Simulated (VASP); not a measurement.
HgTe

Input file:

```
SYSTEM = HgTe
  PREC = Accurate
  ENCUT = 520
  EDIFF = 1E-6
  ISMEAR = 0
  SIGMA = 0.1
  LREAL = .False.
  LASPH = .True.
  NELM = 100
  ALGO = Fast
  ISIF = 2
  LWAVE = .False.
  LCHARG = .True.
  GGA = PE
  LELF = .True.
  LVHAR = .True.
  NBANDS = 26
```

Launched as:

```sh
cat potpaw_PBE.64/Hg/POTCAR potpaw_PBE.64/Te/POTCAR > POTCAR
mpirun -np 1 vasp_std > vasp.out
```

Below, planes, directions and counts refer to the conventional cell (a = 4.51 Å, b = 4.51 Å, c = 7.34 Å, α = 90.00°, β = 90.00°, γ = 120.00°).

Space group P6₃mc; changed on purpose from its base cell (Mg replaced by Hg, lengths x 0.981, strained and moved within the space group); computed pressure about 6 GPa in this cell.

The calculation used Kohn-Sham DFT of a periodic cell, PBE, VASP PAW PBE potentials, recommended in VASP.

Core electrons are frozen (PAW), and the valence fields are smoothed inside the atomic spheres.

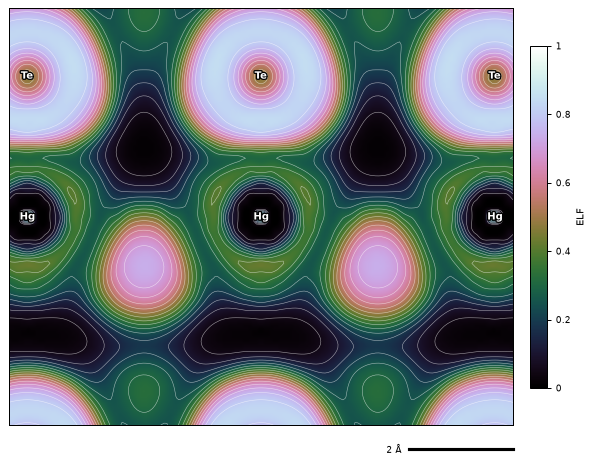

Figure 1. Electron localisation function on the (100) plane of the conventional cell.

Describe what can be read from this map.

- Atoms in the plane: Hg and Te.
- Hg–Te (2.72 Å): the ELF is about 0.45 at the midpoint and 0.30 at its lowest between the atoms.

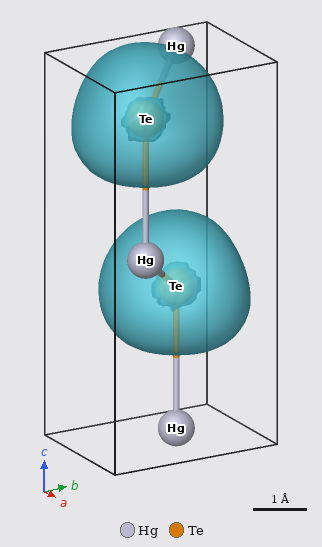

Figure 2. Isosurface of the electron localisation function at 0.6 (cyan), seen slightly off an axis. Only the valence region is drawn (cores and ρ < 0.01 e/Å³ removed). Sticks mark near contacts.

What do the ELF domains correspond to?

At this value the surface marks out two regions wrapped around Te (the valence shell of each), counted in one cell of 4 atoms. Regions shared between cells count once. Along the contacts the grid gives the following. Hg–Te (2.77 Å): the ELF is about 0.45 at the midpoint and 0.30 at its lowest between the atoms.

Run time: the PBE single point behind this (4 atoms in its input) took 58 s of wall time on one MPI rank of Intel Xeon Platinum 8259CL (Skylake/Cascade Lake). The host was shared, so the time is rough.
